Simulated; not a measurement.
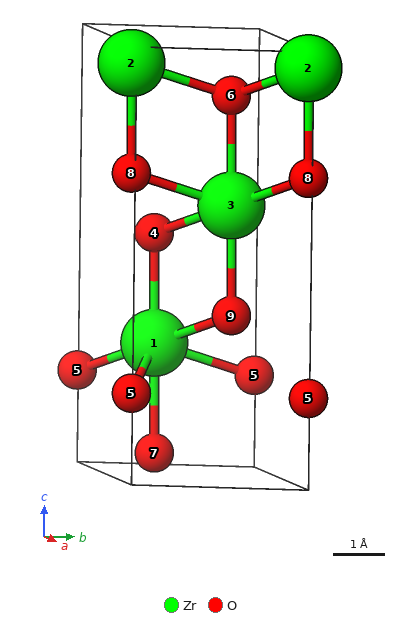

The structure (ball-and-stick view of the cell of the calculation, set on other vectors, seen slightly off an axis; atoms are numbered from 1 in the order of the input). An atom can appear more than once, as a periodic image.

**ZrO2: single-point calculation**

ZrO2 (9 atoms in the cell), set up with DFT, PBE, plane waves, PAW.

The structure derives from an entry of the Crystallography Open Database.

## Input file
```yaml
crystal:
  lattice:
    - [2.535, -2.535, 0.0]
    - [2.535, 0.0, -2.535]
    - [5.07, 4.8165, 5.3235]
  atoms:
    - { symbol: Zr, position: [0.6374983333, 0.695835, 0.2916833333] }
    - { symbol: Zr, position: [-0.095835, 0.095835, 0.95835] }
    - { symbol: Zr, position: [0.2708316667, 0.395835, 0.6250166667] }
    - { symbol: O, position: [0.6124983333, 0.720835, 0.5416833333] }
    - { symbol: O, position: [0.979165, 0.020835, 0.20835] }
    - { symbol: O, position: [0.2458316667, 0.420835, 0.8750166667] }
    - { symbol: O, position: [0.6624983333, 0.670835, 0.0416833333] }
    - { symbol: O, position: [0.929165, 1.070835, 0.70835] }
    - { symbol: O, position: [0.2958316667, 0.370835, 0.3750166667] }
basis:
  ecutwfc: "520 ev"
kpoints:
  mp_grid: { grid: [7, 7, 3] }
hamiltonian:
  xc: pbe
scf:
  occupations: { method: gaussian, width: 0.05 }
  max_iter: 50
output:
  forces: true
  eigenvalues: true
  stress: true
```

Command:
```bash
dft run input.yaml --threads 2 --pin off --max-ram 5120MiB --backend cpu --events-out ev --progress --plain --runs-dir out
```

## Output
```
Error: YAML parse error: error: line 17 column 12: unknown unit factor `ev` — a unit is read by its exact case: `eV` is a unit here, `ev` is not
  --> <input>:17:12
   |
15 |     - { symbol: O, position: [0.2958316667, 0.370835, 0.3750166667] }
16 | basis:
17 |   ecutwfc: "520 ev"
   |            ^ unknown unit factor `ev` — a unit is read by its exact case: `eV` is a unit here, `ev` is not
18 | kpoints:
19 |   mp_grid: { grid: [7, 7, 3] }
   |
```

## Outcome

```tsv
quantity	value
outcome	refused by the program
space group (tolerance 0.01 Å)	P1 (1)
hardware	2 threads of Intel Xeon (Granite Rapids), 192 GiB of memory available, shared host
```

## Diagnosis

A setting was made wrong on purpose: a cutoff in the wrong unit (`basis.ecutwfc`). The program refused the input: “YAML parse error: error: line 17 column 12: unknown unit factor `ev` — a unit is read by its exact case: `eV` is a unit here, `ev` is not --> <input>:17:12 | 15 | - { symbol: O, position: [0.2958316667, 0.370835, 0.3750166667] } 16 | basis: 17 | ecutwfc: "520 ev" | ^ unknown unit factor `ev` — a unit is read by its …”

Timing: the run behind this (9 atoms in its input) lasted 0.02 s of wall time on 2 threads of Intel Xeon 6975P-C (Granite Rapids). The machine was shared with other jobs. The program was a development build.
